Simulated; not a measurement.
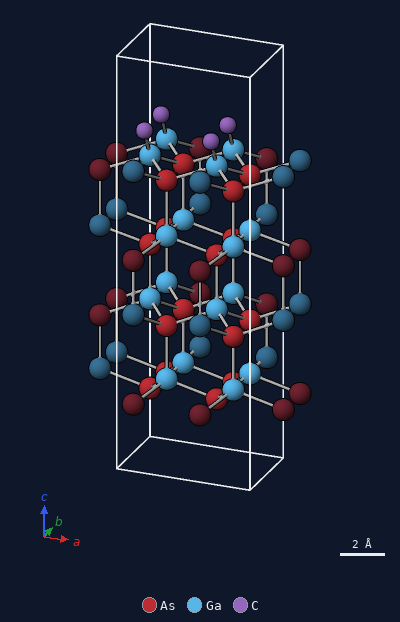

**Figure 1.** The structure as given in the input (ball-and-stick view of the 2 × 2 repeat of the cell, with the vacuum cut short, seen slightly off an axis; neighbours outside the cell are drawn fainter). An atom can appear more than once, as a periodic image.

**Geometry relaxation, with input and output: Ga4As4C (part 1 of 3)**

Ga4As4C (slab, 9 atoms in the cell), computed with DFT PBE, scalar-relativistic, plane waves, PAW, PAW set soft_1, spin-polarised.

The structure derives from a Materials Project entry. The input holds or restrains some coordinates. Figures and captions count atoms from 1; the log counts them from 0 in places.

**Input file**
```yaml
crystal:
  lattice:
    - [4.0495347743, 0.0, 0.0]
    - [-2.0247673871, 3.506999988, 0.0]
    - [0.0, 0.0, 26.3769493118]
  atoms:
    - { symbol: As, position: [0.3333333333, 0.6666666667, 0.1516475599] }
    - { symbol: Ga, position: [0.6666666667, 0.3333333333, 0.183479537] }
    - { symbol: As, position: [0.6666666667, 0.3333333333, 0.278149115] }
    - { symbol: Ga, position: [0.3333333333, 0.6666666667, 0.3099810921] }
    - { symbol: As, position: [0.3333333333, 0.6666666667, 0.40641236] }
    - { symbol: Ga, position: [0.6666666667, 0.3333333333, 0.4367072904] }
    - { symbol: As, position: [0.6666666667, 0.3333333333, 0.5355941008] }
    - { symbol: Ga, position: [0.3333333333, 0.6666666667, 0.5640132654] }
    - { symbol: C, position: [0.3333333333, 1.3333333333, 0.6170377607], spin: 2.0 }
basis:
  ecutwfc: 420
kpoints:
  mp_grid: { grid: [9, 9, 1] }
hamiltonian:
  xc: pbe
  pseudopotentials: { kind: paw, paw: { folder: soft_1 } }
scf:
  occupations: { method: gaussian, width: 0.05 }
output:
  forces: true
  eigenvalues: true
  populations: true
  write_density: true
  write_potential: true
  elf: true
  volumetric_format: npy
magnetization:
  spin_polarized: true
relax:
  adjacent_minimum: "off"
  f_tol: 0.025
  max_steps: 16
  constraints: [{ sites: [0, 1, 2, 3, 4, 5, 6, 7] }, { sites: [8], fix: xy }]
efield:
  axis: 3
  dipole_correction: true
  ramp_width: 0.04
```

Launched with:
```bash
dft run input.yaml --threads 4 --pin off --max-ram 12288MiB --backend cpu --events-out ev --progress --plain --runs-dir out
```

**Output**
```
Engine: dft, x86_64-unknown-linux-gnu
Pseudopotentials: kind: paw
Pseudopotential: As, paw, valence charge 15, recommended cutoff 420 eV (normal), [file]
Pseudopotential: Ga, paw, valence charge 13, recommended cutoff 420 eV (normal), [file]
Pseudopotential: C, paw, valence charge 4, recommended cutoff 420 eV (normal), [file]
Functional definition: PBE
  parameter kappa = 0.804
  parameter beta = 0.06672455060314922
  exchange = pbe_x(kappa = kappa, mu = beta*pi^2/3)
  correlation = pbe_c(beta = beta)
Crystal: 9 atoms, lattice volume = 374.598 Å³
Basis set: ecut = 420 eV, 7313 PW (Γ), exchange–correlation on 60×60×360 points (8 copies of the dense FFT grid, shifted against one another)
Bands: 71, of which v1, the nominal top of the filled ones, is band 58 counted from 1 (57 counted from 0)
Symmetry: 1 space group operations
k-points: 41 of 81 (time reversal used)
Non-local potential: As, projectors of the file, l = 0: 2, l = 1: 2, l = 2: 3, l = 3: 1
Non-local potential: Ga, projectors of the file, l = 0: 2, l = 1: 2, l = 2: 3, l = 3: 1
Non-local potential: C, projectors of the file, l = 0: 2, l = 1: 2, l = 2: 1
PAW form: soft (Blöchl's): semilocal exchange-correlation on the pseudo side does not see the compensation charge
PAW one-centre angular grid: As, 590 points (default); XC on 64 Gauss nodes
PAW one-centre angular grid: Ga, 590 points (default); XC on 64 Gauss nodes
PAW one-centre angular grid: C, 110 points (default); XC on 64 Gauss nodes
Initial density: superposition of atomic densities (neutral atoms: chi_scale 0, normalization atom)
Starting moments: Σ|m| = 2 μB on 1 of 9 sites
Initial wavefunctions: pseudopotential atomic-orbital guess
Functional: x = pbe(κ = 0.804, μ = 0.2195149727645171), c = pbe(β = 0.06672455060314922)
SCF iter   1: F=—  HF=-34803.717687 eV  |F-HF|=—  |Δ(HF+E_count)|=         —  Δρ=1.80e-2 (↑1.45e-2 ↓1.80e-2)  dr2=7.65e0  dr2_m=1.26e-1  M=1.382 μB ∫|m|=1.707 μB  β_m=0.30  ethr=3.10e-3  p=-0.000 e·Å  D=-9.27e-7 V/Å  ΔV_dip=0.00 eV  dr2_dipole=1.82e-1  V_vac-E_F(+/−)=6.56/6.56 eV  ⟨swp⟩=6.4  Hψ=23413  notcnv=0  defer=108
efield: sawtooth ramp at fractional position 0.8643 (placed from the atoms, in the widest stretch of the axis that holds none; the zero of the levels goes with the place), width 0.0400; the density the first Hamiltonian is built on has a dipole p = -0.000 e·Å; the dipole correction subtracts the counter field D = -9.27e-7 V/Å, which shifts the + side's vacuum level by +0.00 eV against the − side's; the planar-averaged density in the ramp window peaks in size at 1.8e-6 e/Å³
preconditioner: auto → LDOS  [metal: Δε(μ)=0.002 eV  Ē_g=13.293 eV  σ=0.050 eV  W_gap=0.03  n_scr=84 (ndim 8)  ℏωp=16.7 eV  f_vac=0.436  D(μ)=6.22/eV (n_scr^D=14)]
spin=Collinear: LDOS preconditioning applied to the charge; magnetization (m = ρ↑ − ρ↓) channel mixes plain (no charge-response kernel on spin).
SCF iter   2: F=—  HF=-34803.362562 eV  |F-HF|=—  |Δ(HF+E_count)|=   3.55e-1  Δρ=1.44e-2 (↑1.09e-2 ↓1.44e-2)  dr2=4.61e0  dr2_m=8.76e-2  M=1.250 μB ∫|m|=1.561 μB  β_m=0.30  ethr=3.10e-3  p=-0.002 e·Å  D=-9.98e-4 V/Å  ΔV_dip=0.03 eV  dr2_dipole=8.23e-1  V_vac-E_F(+/−)=6.51/6.49 eV  ⟨swp⟩=2.0  Hψ=7213  notcnv=0  defer=551  κ⁻¹=1.0e0(r=1)
SCF iter   3: F=—  HF=-34803.160103 eV  |F-HF|=—  |Δ(HF+E_count)|=   2.02e-1  Δρ=9.67e-3 (↑7.20e-3 ↓9.67e-3)  dr2=1.84e0  dr2_m=5.55e-2  M=1.223 μB ∫|m|=1.475 μB  β_m=0.30  ethr=3.10e-3  p=-0.010 e·Å  D=-4.61e-3 V/Å  ΔV_dip=0.12 eV  dr2_dipole=5.58e-1  V_vac-E_F(+/−)=6.49/6.37 eV  ⟨swp⟩=2.0  Hψ=5847  notcnv=0  defer=551  κ⁻¹=2.5e-1(r=2)
SCF iter   4: F=—  HF=-34803.084423 eV  |F-HF|=—  |Δ(HF+E_count)|=   7.57e-2  Δρ=4.59e-3 (↑4.59e-3 ↓3.77e-3)  dr2=3.52e-1  dr2_m=4.09e-2  M=1.174 μB ∫|m|=1.359 μB  β_m=0.30  ethr=1.59e-3  p=-0.022 e·Å  D=-1.05e-2 V/Å  ΔV_dip=0.28 eV  dr2_dipole=2.48e-1  V_vac-E_F(+/−)=6.39/6.11 eV  ⟨swp⟩=2.1  Hψ=6784  notcnv=0  defer=554  κ⁻¹=6.7e-4(r=3)
SCF iter   5: F=—  HF=-34803.111857 eV  |F-HF|=—  |Δ(HF+E_count)|=   2.74e-2  Δρ=4.50e-3 (↑4.50e-3 ↓3.46e-3)  dr2=3.49e-1  dr2_m=3.35e-2  M=1.094 μB ∫|m|=1.280 μB  β_m=0.30  ethr=3.03e-4  p=-0.023 e·Å  D=-1.11e-2 V/Å  ΔV_dip=0.29 eV  dr2_dipole=2.44e-1  V_vac-E_F(+/−)=6.40/6.11 eV  ⟨swp⟩=1.6  Hψ=5951  notcnv=0  defer=550  κ⁻¹=1.5e-4(r=4)
SCF iter   6: F=—  HF=-34803.139247 eV  |F-HF|=—  |Δ(HF+E_count)|=   2.74e-2  Δρ=6.42e-3 (↑6.42e-3 ↓3.96e-3)  dr2=8.05e-1  dr2_m=4.12e-2  M=0.937 μB ∫|m|=1.143 μB  β_m=0.30  ethr=3.01e-4  p=-0.018 e·Å  D=-8.58e-3 V/Å  ΔV_dip=0.23 eV  dr2_dipole=5.71e-1  V_vac-E_F(+/−)=6.31/6.09 eV  ⟨swp⟩=2.0  Hψ=5474  notcnv=0  defer=550  κ⁻¹=1.1e-4(r=5)
SCF iter   7: F=—  HF=-34803.140935 eV  |F-HF|=—  |Δ(HF+E_count)|=   1.69e-3  Δρ=3.47e-3 (↑3.47e-3 ↓2.50e-3)  dr2=2.87e-1  dr2_m=1.85e-2  M=0.959 μB ∫|m|=1.160 μB  β_m=1.00  ethr=3.01e-4  p=-0.029 e·Å  D=-1.38e-2 V/Å  ΔV_dip=0.36 eV  dr2_dipole=2.16e-1  V_vac-E_F(+/−)=6.40/6.03 eV  ⟨swp⟩=2.0  Hψ=6018  notcnv=0  defer=550  κ⁻¹=6.5e-5(r=6)
SCF iter   8: F=—  HF=-34803.153688 eV  |F-HF|=—  |Δ(HF+E_count)|=   1.28e-2  Δρ=1.50e-3 (↑1.34e-3 ↓1.50e-3)  dr2=1.46e-2  dr2_m=3.61e-3  M=0.873 μB ∫|m|=1.116 μB  β_m=0.30  ethr=2.48e-4  p=-0.034 e·Å  D=-1.66e-2 V/Å  ΔV_dip=0.44 eV  dr2_dipole=1.82e-3  V_vac-E_F(+/−)=6.33/5.89 eV  ⟨swp⟩=2.0  Hψ=6451  notcnv=0  defer=551  κ⁻¹=1.8e-5(r=7)
SCF iter   9: F=—  HF=-34803.156051 eV  |F-HF|=—  |Δ(HF+E_count)|=   2.36e-3  Δρ=1.16e-3 (↑9.25e-4 ↓1.16e-3)  dr2=5.57e-3  dr2_m=2.71e-3  M=0.850 μB ∫|m|=1.132 μB  β_m=1.20  ethr=1.26e-5  p=-0.036 e·Å  D=-1.73e-2 V/Å  ΔV_dip=0.46 eV  dr2_dipole=4.53e-4  V_vac-E_F(+/−)=6.31/5.86 eV  ⟨swp⟩=2.0  Hψ=6981  notcnv=0  defer=548
Mixer restart at iter 9: flushing history
spin-set hold released at iteration 9 (site moments contracting): the magnetisation degrees of freedom join the quasi-Newton model from the next iteration; the mixer history was flushed
SCF iter  10: F=—  HF=-34803.162807 eV  |F-HF|=—  |Δ(HF+E_count)|=   6.76e-3  Δρ=9.56e-4 (↑7.93e-4 ↓9.56e-4)  dr2=3.61e-2  dr2_m=1.85e-3  M=0.693 μB ∫|m|=1.192 μB  β_m=0.65  ethr=4.80e-6  p=-0.036 e·Å  D=-1.75e-2 V/Å  ΔV_dip=0.46 eV  dr2_dipole=2.97e-2  V_vac-E_F(+/−)=6.31/5.85 eV  ⟨swp⟩=2.0  Hψ=6922  notcnv=0  defer=548  recentre
density mixer auto → msr1: a metal under ldos (density of states about μ 0.68 of a free-electron gas's, 84 screened modes)
SCF iter  11: F=—  HF=-34803.160618 eV  |F-HF|=—  |Δ(HF+E_count)|=   2.19e-3  Δρ=8.66e-4 (↑7.15e-4 ↓8.66e-4)  dr2=6.04e-3  dr2_m=1.96e-3  M=0.778 μB ∫|m|=1.158 μB  β_m=0.82  ethr=4.80e-6  p=-0.037 e·Å  D=-1.79e-2 V/Å  ΔV_dip=0.47 eV  dr2_dipole=3.50e-3  V_vac-E_F(+/−)=6.30/5.83 eV  ⟨swp⟩=2.0  Hψ=6787  notcnv=0  defer=545
SCF iter  12: F=—  HF=-34803.167230 eV  |F-HF|=—  |Δ(HF+E_count)|=   6.61e-3  Δρ=9.05e-4 (↑9.05e-4 ↓8.49e-4)  dr2=2.86e-2  dr2_m=2.37e-3  M=0.590 μB ∫|m|=1.254 μB  β_m=0.91  ethr=4.80e-6  p=-0.039 e·Å  D=-1.90e-2 V/Å  ΔV_dip=0.50 eV  dr2_dipole=2.59e-2  V_vac-E_F(+/−)=6.28/5.78 eV  ⟨swp⟩=2.0  Hψ=7994  notcnv=0  defer=545  recentre
SCF iter  13: F=—  HF=-34803.170229 eV  |F-HF|=—  |Δ(HF+E_count)|=   3.00e-3  Δρ=1.08e-3 (↑1.08e-3 ↓9.03e-4)  dr2=6.48e-2  dr2_m=2.81e-3  M=0.516 μB ∫|m|=1.315 μB  β_m=0.96  ethr=4.80e-6  p=-0.041 e·Å  D=-1.96e-2 V/Å  ΔV_dip=0.52 eV  dr2_dipole=5.85e-2  V_vac-E_F(+/−)=6.27/5.75 eV  ⟨swp⟩=2.0  Hψ=8566  notcnv=0  defer=545
SCF iter  14: F=—  HF=-34803.176437 eV  |F-HF|=—  |Δ(HF+E_count)|=   6.21e-3  Δρ=1.37e-3 (↑1.37e-3 ↓9.25e-4)  dr2=2.37e-1  dr2_m=2.53e-3  M=0.411 μB ∫|m|=1.393 μB  β_m=0.48  ethr=4.80e-6  p=-0.042 e·Å  D=-2.04e-2 V/Å  ΔV_dip=0.54 eV  dr2_dipole=2.15e-1  V_vac-E_F(+/−)=6.25/5.72 eV  ⟨swp⟩=2.0  Hψ=6680  notcnv=0  defer=545  recentre
SCF iter  15: F=—  HF=-34803.180053 eV  |F-HF|=—  |Δ(HF+E_count)|=   3.62e-3  Δρ=1.84e-3 (↑1.84e-3 ↓1.08e-3)  dr2=5.01e-1  dr2_m=3.34e-3  M=0.371 μB ∫|m|=1.452 μB  β_m=0.34  ethr=4.80e-6  p=-0.042 e·Å  D=-2.03e-2 V/Å  ΔV_dip=0.54 eV  dr2_dipole=4.57e-1  V_vac-E_F(+/−)=6.23/5.69 eV  ⟨swp⟩=2.0  Hψ=7989  notcnv=0  defer=547
SCF iter  16: F=—  HF=-34803.174398 eV  |F-HF|=—  |Δ(HF+E_count)|=   5.66e-3  Δρ=6.69e-4 (↑5.90e-4 ↓6.69e-4)  dr2=4.18e-3  dr2_m=1.09e-3  M=0.362 μB ∫|m|=1.330 μB  β_m=0.72  ethr=4.80e-6  p=-0.051 e·Å  D=-2.49e-2 V/Å  ΔV_dip=0.66 eV  dr2_dipole=1.75e-3  V_vac-E_F(+/−)=6.28/5.62 eV  ⟨swp⟩=2.0  Hψ=7886  notcnv=0  defer=549
SCF iter  17: F=—  HF=-34803.176802 eV  |F-HF|=—  |Δ(HF+E_count)|=   2.40e-3  Δρ=8.21e-4 (↑8.21e-4 ↓2.03e-4)  dr2=1.69e-2  dr2_m=7.86e-4  M=0.377 μB ∫|m|=1.225 μB  β_m=0.86  ethr=3.60e-6  p=-0.050 e·Å  D=-2.43e-2 V/Å  ΔV_dip=0.64 eV  dr2_dipole=1.23e-2  V_vac-E_F(+/−)=6.30/5.65 eV  ⟨swp⟩=2.0  Hψ=9575  notcnv=0  defer=535  recentre
SCF iter  18: F=—  HF=-34803.177317 eV  |F-HF|=—  |Δ(HF+E_count)|=   5.15e-4  Δρ=9.23e-4 (↑9.23e-4 ↓2.22e-4)  dr2=4.52e-2  dr2_m=7.19e-4  M=0.385 μB ∫|m|=1.187 μB  β_m=0.77  ethr=3.60e-6  p=-0.049 e·Å  D=-2.38e-2 V/Å  ΔV_dip=0.63 eV  dr2_dipole=3.86e-2  V_vac-E_F(+/−)=6.29/5.67 eV  ⟨swp⟩=2.0  Hψ=7363  notcnv=0  defer=535
SCF iter  19: F=—  HF=-34803.177299 eV  |F-HF|=—  |Δ(HF+E_count)|=   1.87e-5  Δρ=5.70e-4 (↑4.93e-4 ↓5.70e-4)  dr2=5.04e-2  dr2_m=2.86e-4  M=0.342 μB ∫|m|=1.148 μB  β_m=0.73  ethr=3.60e-6  p=-0.049 e·Å  D=-2.37e-2 V/Å  ΔV_dip=0.63 eV  dr2_dipole=4.48e-2  V_vac-E_F(+/−)=6.28/5.65 eV  ⟨swp⟩=2.0  Hψ=8662  notcnv=0  defer=535
SCF iter  20: F=—  HF=-34803.176964 eV  |F-HF|=—  |Δ(HF+E_count)|=   3.35e-4  Δρ=1.66e-4 (↑1.09e-4 ↓1.66e-4)  dr2=2.11e-3  dr2_m=2.08e-5  M=0.349 μB ∫|m|=1.205 μB  β_m=0.74  ethr=3.60e-6  p=-0.048 e·Å  D=-2.31e-2 V/Å  ΔV_dip=0.61 eV  dr2_dipole=1.60e-3  V_vac-E_F(+/−)=6.27/5.66 eV  ⟨swp⟩=2.0  Hψ=8612  notcnv=0  defer=535
SCF iter  21: F=—  HF=-34803.177023 eV  |F-HF|=—  |Δ(HF+E_count)|=   5.87e-5  Δρ=8.29e-5 (↑8.29e-5 ↓7.90e-5)  dr2=5.49e-4  dr2_m=1.35e-5  M=0.354 μB ∫|m|=1.231 μB  β_m=0.71  ethr=1.82e-6  p=-0.048 e·Å  D=-2.31e-2 V/Å  ΔV_dip=0.61 eV  dr2_dipole=4.58e-4  V_vac-E_F(+/−)=6.27/5.67 eV  ⟨swp⟩=2.0  Hψ=5942  notcnv=0  defer=535
SCF iter  22: F=—  HF=-34803.177037 eV  |F-HF|=—  |Δ(HF+E_count)|=   1.46e-5  Δρ=4.81e-5 (↑4.81e-5 ↓3.40e-5)  dr2=1.07e-4  dr2_m=3.35e-6  M=0.352 μB ∫|m|=1.227 μB  β_m=0.65  ethr=4.73e-7  p=-0.048 e·Å  D=-2.32e-2 V/Å  ΔV_dip=0.61 eV  dr2_dipole=9.36e-5  V_vac-E_F(+/−)=6.28/5.66 eV  ⟨swp⟩=1.9  Hψ=5674  notcnv=0  defer=535
SCF iter  23: F=—  HF=-34803.177039 eV  |F-HF|=—  |Δ(HF+E_count)|=   1.47e-6  Δρ=2.71e-5 (↑2.71e-5 ↓1.88e-5)  dr2=1.81e-5  dr2_m=1.04e-6  M=0.352 μB ∫|m|=1.227 μB  β_m=0.63  ethr=9.21e-8  p=-0.048 e·Å  D=-2.33e-2 V/Å  ΔV_dip=0.62 eV  dr2_dipole=1.69e-5  V_vac-E_F(+/−)=6.28/5.66 eV  ⟨swp⟩=2.0  Hψ=7713  notcnv=0  defer=535
SCF iter  24: F=—  HF=-34803.177039 eV  |F-HF|=—  |Δ(HF+E_count)|=   6.38e-7  Δρ=1.31e-5 (↑1.12e-5 ↓1.31e-5)  dr2=2.32e-6  dr2_m=3.58e-7  M=0.352 μB ∫|m|=1.226 μB  β_m=0.79  ethr=1.35e-8  p=-0.048 e·Å  D=-2.34e-2 V/Å  ΔV_dip=0.62 eV  dr2_dipole=1.95e-6  V_vac-E_F(+/−)=6.28/5.66 eV  ⟨swp⟩=19.3  Hψ=51270  notcnv=0
SCF iter  25: F=—  HF=-34803.177041 eV  |F-HF|=—  |Δ(HF+E_count)|=   1.64e-6  Δρ=7.71e-6 (↑7.71e-6 ↓7.64e-6)  dr2=2.84e-6  dr2_m=1.63e-7  M=0.352 μB ∫|m|=1.225 μB  β_m=0.85  ethr=2.00e-9  p=-0.048 e·Å  D=-2.34e-2 V/Å  ΔV_dip=0.62 eV  dr2_dipole=2.22e-6  V_vac-E_F(+/−)=6.28/5.66 eV  ⟨swp⟩=11.7  Hψ=43070  notcnv=0
SCF iter  26: F=—  HF=-34803.177042 eV  |F-HF|=—  |Δ(HF+E_count)|=   5.63e-7  Δρ=9.76e-6 (↑9.76e-6 ↓4.94e-6)  dr2=7.99e-6  dr2_m=1.11e-7  M=0.352 μB ∫|m|=1.225 μB  β_m=0.73  ethr=2.00e-9  p=-0.048 e·Å  D=-2.34e-2 V/Å  ΔV_dip=0.62 eV  dr2_dipole=7.11e-6  V_vac-E_F(+/−)=6.28/5.66 eV  ⟨swp⟩=10.5  Hψ=43176  notcnv=0  recentre
SCF iter  27: F=-34803.177040 eV  HF=-34803.177042 eV  |F-HF|=1.50e-6  |Δ(HF+E_count)|=   3.71e-8  Δρ=4.28e-6 (↑4.28e-6 ↓2.50e-6)  dr2=8.17e-7  dr2_m=2.37e-8  M=0.352 μB ∫|m|=1.225 μB  ethr=2.00e-9  p=-0.048 e·Å  D=-2.34e-2 V/Å  ΔV_dip=0.62 eV  dr2_dipole=7.18e-7  V_vac-E_F(+/−)=6.28/5.66 eV  ⟨swp⟩=10.5  Hψ=41543  notcnv=0
SCF 1 converged in 27 iterations: F = -34803.177040 eV  dr2 = 8.17e-7
  greatest PAW one-centre occupation: 0.999 electrons in one spin orbital (limit 2), on the As atom at site 0 (counted from 0), in its partial waves of l = 2
relax step   1: F+E_penalty+E_count = -34803.17704012 eV  Δ(F+E_penalty+E_count) = +0.000e0 eV  max|allowed force component| = 8.455e-1 eV/Å  Δτ_max = 0.0000 Å  (27 SCF iters, dr2 threshold 1.56e-5 eV, accepted)
Initial density: handed on by an earlier stage of this run
Starting moments: Σ|m| = 2 μB on 1 of 9 sites; this step starts from the density that it was given
Initial wavefunctions: those handed on with the density
iter 1 solved again at ethr=4.24e-4 eV; its pass at ethr=3.10e-3 eV (dr2=4.92e-1 eV) is discarded
```

Cost: the PBE relaxation behind this (9 atoms in its input) needed 4.9 min of wall time on 4 threads of Intel Xeon 6975P-C (Granite Rapids), with a peak memory of 2 GiB. The host was shared, so the time is rough. The program was a development build.
